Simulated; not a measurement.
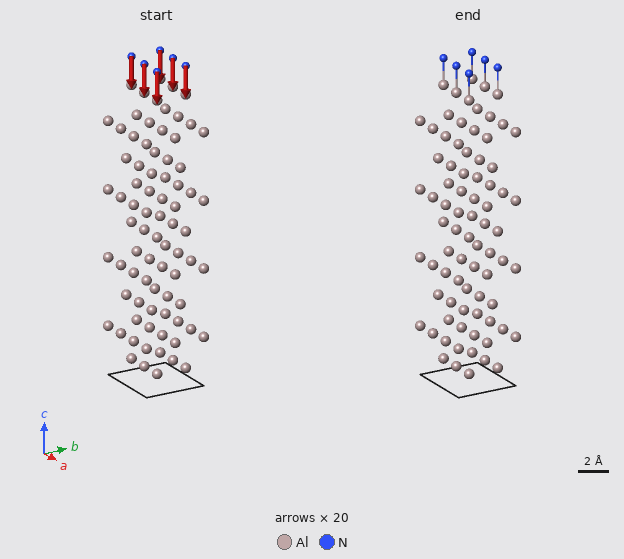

The structure of a slab of composition Al9N (cut from the P6_3/mmc phase) before (left) and after (right) a constrained relaxation, at one scale. The red arrows give the displacements, 20 times their true length.

Style: ball-and-stick. Shown: the 3 × 2 repeat of the cell, outlined in the plane, without the vacuum, slightly off an axis.

Case: N over the place (0/4, 0/4) of the surface cell, its height relaxed. The slab is the (0 0 1) face of Al with N on it. 9 atoms are held fixed.

These are results of DFT PBEsol, scalar-relativistic, plane waves, PAW, not measurements. Settings: plane-wave cutoff 420 eV; k-point mesh 12 × 12 × 1; occupations gaussian; smearing width 0.1 eV; no spin polarisation; dipole correction; atoms relaxed in a fixed cell; force threshold 0.02 eV/Å; at most 25 steps.

Q: Summarise the run.

A: The energy falls by 87.7 meV per cell of the calculation in 3 accepted moves (4 points after the start). The largest force component left free by the constraints goes from 1.4 to 0.0063 eV/Å. 1 step only repeated the SCF at the same geometry. The atom that moves furthest is the N atom (0.11 Å along the normal (−c)). Al stays in place. The cell doesn't change. Near-neighbour distances that change, for instance: Al–N 1.940 → 1.828 Å.

Limits of the set-up: the periodic images lie only 2.8 Å apart, so the values are limited by the cell's size.

Cost: the PBEsol relaxation behind this (10 atoms in its input) took 59 s of wall time on one thread of Intel Xeon at 2.7 GHz, with a peak memory of 0.49 GiB. The command was `dft run input.yaml --threads 1 --pin off --max-ram 2560MiB --backend cpu --events-out ev --progress --plain --runs-dir out`. The host was shared with other jobs. The program was a development build.
